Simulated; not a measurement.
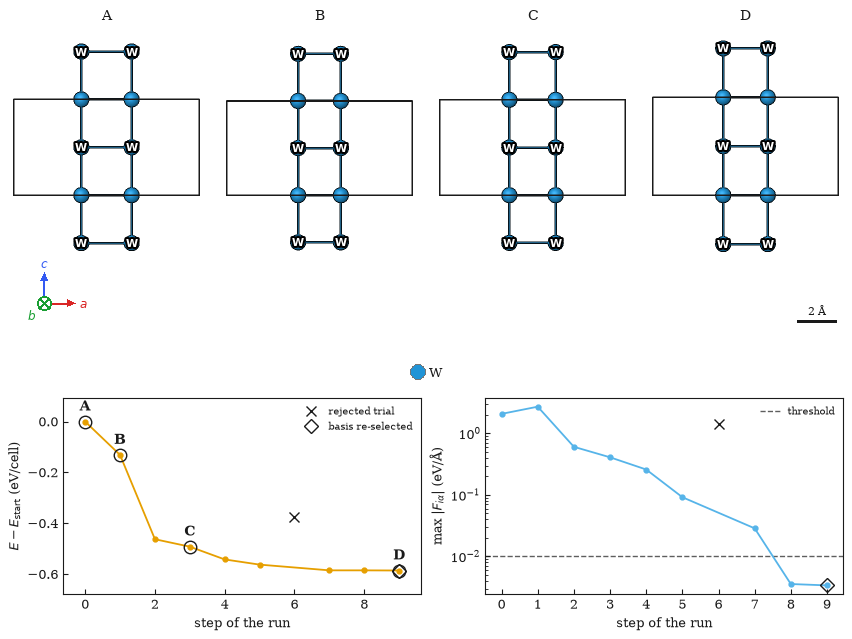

Frames of a relaxation of a wire of composition W, marked on the history of the run. Style: ball-and-stick. Shown: the cell of the calculation, with the vacuum cut short, along the b axis.

Case: ladder chain of atoms.

Method: DFT PBE, scalar-relativistic, plane waves, PAW. Set-up: plane-wave cutoff 420 eV; k-point mesh 1 × 1 × 13; occupations gaussian; smearing width 0.05 eV; collinear spin; cell relaxed at fixed a, b, alpha, beta, gamma; force threshold 0.01 eV/Å; at most 45 steps.

> What happens along the run?

Over 7 accepted moves (9 points after the start) the energy falls by 0.586 eV per cell of the calculation. Largest force component: 2.1 eV/Å at the start, 0.0034 eV/Å at the end. The line search rejected the trial step at point 6 of the run, counted from 0. At 1 point the geometry stayed and the basis and grid were re-selected for the new cell (energy shift of 0.6 meV per cell of the calculation at most each time). The largest moves relative to the structure's centre, 0.15 Å, are those of W atoms. Along the periodic axis the drawn cell goes c 4.963 → 5.069 Å (+2.2 %). Among the contacts that change: W–W 2.605 → 2.306 Å, W–W 2.481 → 2.535 Å. The program noted that the starting moments weren't kept. Energy changes below include the shifts from bases selected anew. From step 0 to 1: W atoms move most (0.20 Å), energy −0.131 eV per cell of the calculation. From step 1 to 3: W atoms move most (0.09 Å), energy −0.361 eV per cell of the calculation. From step 3 to 9: W atoms move most (0.05 Å), energy −93.7 meV per cell of the calculation.

| step | E − E(0), meV/atom | largest force component, eV/Å | note |
| --- | --- | --- | --- |
| 0 | 0.00 | 2.0744 |  |
| 1 | -32.79 | 2.7149 |  |
| 2 | -115.66 | 0.6048 |  |
| 3 | -122.99 | 0.4082 |  |
| 4 | -135.53 | 0.2586 |  |
| 5 | -140.63 | 0.0917 |  |
| 6 | -94.07 | 1.4436 | rejected |
| 7 | -146.26 | 0.0286 |  |
| 8 | -146.27 | 0.0036 |  |
| 9 | -146.41 | 0.0034 | same geometry, new basis |

Limits of the set-up: the k-point mesh may be coarse for a cell with partly filled bands.

Run time: a run of the PBE cell relaxation behind this (4 atoms in its input) took 2.8 min (wall time) on 2 threads of Arm Neoverse V1, with a peak memory of 0.87 GiB. The command was `dft run input.yaml --threads 2 --pin off --max-ram 5120MiB --backend cpu --events-out ev --progress --plain --runs-dir out`. The host was shared, and the program was a development build.
